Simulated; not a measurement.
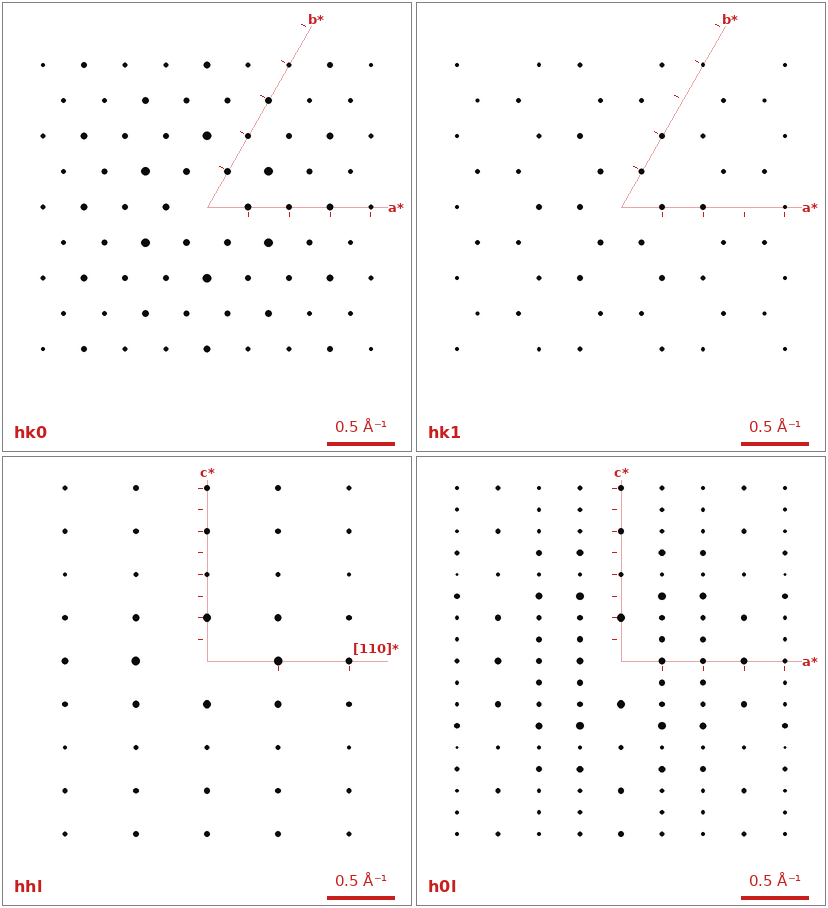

Four undistorted layers of reciprocal space, calculated for a single crystal (X-rays, kinematic |F|², B = 0.5 Å²). Tick marks count the reciprocal lattice steps of the conventional cell along each axis.

Read the reciprocal cell and give the direct cell.

a* = 0.307, b* = 0.307, c* = 0.162 Å⁻¹, γ* = 60°; the cell is hexagonal with a = 3.76 Å, c = 6.17 Å (hexagonal axes).

List the systematic absences.

Reflections are present only under these conditions. hkl: no condition; hk0: no condition; h0l: no condition; hhl: l = 2n; 00l: l = 2n. The lattice is primitive (P). Further gaps, such as 0 3 1, 3 0 1, 3 0 3, come from atoms on special positions, not from the group's general conditions.

Which space groups fit?

The intensities have Laue symmetry 6/mmm (the hk0 layer shows 6mm, hk1 shows 6mm). With these conditions the candidates are P6_3mc (No. 186), P-62c (No. 190), P6_3/mmc (No. 194). Diffraction geometry alone does not choose among them; the structure has P6_3mc. The compound is ZnS. Structure: the geometry relaxed at fixed volume with DFT PBEsol, scalar-relativistic, plane waves, PAW.

The PBEsol fixed-volume relaxation behind this (4 atoms in its input) took 9.6 s of wall time on 4 threads (processor not recorded). The program was a development build.
